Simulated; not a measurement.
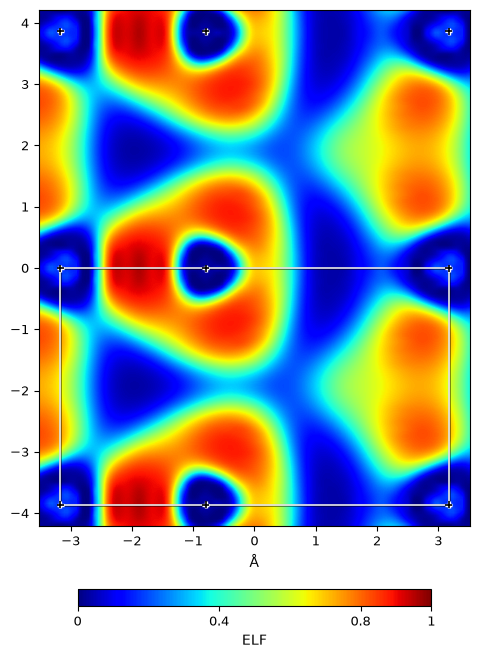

The ELF on a plane through atoms (crosses mark nuclei in the plane).

All numbers below come from DFT PBEsol, scalar-relativistic, plane waves, PAW.

Candidates:
A. Al₁₆P₁₆O (cell with a defect), a = 7.72 Å, b = 7.72 Å, c = 12.68 Å, α = 90.00°, β = 90.00°, γ = 120.00°. 
B. AlP, a = 3.86 Å, b = 3.86 Å, c = 6.34 Å, α = 90.00°, β = 90.00°, γ = 120.00°. Space group P6₃mc; a structure from a database of computed crystals, not necessarily the ambient phase.

Q: Which candidate gave the map?

A: Candidate B: AlP on the (11̄0) plane of the conventional cell, which holds Al and P. Al–P (2.38 Å): the ELF peaks at about 0.95 between the atoms; localised, covalent bonding.

Time and hardware: of two timed runs behind this, the shorter took 9.2 s of wall time and the longer 2.1 min, on 4 threads of Intel Xeon Platinum 8259CL (Skylake/Cascade Lake) or Intel Xeon Platinum 8488C (Sapphire Rapids). Shared hosts; development build.
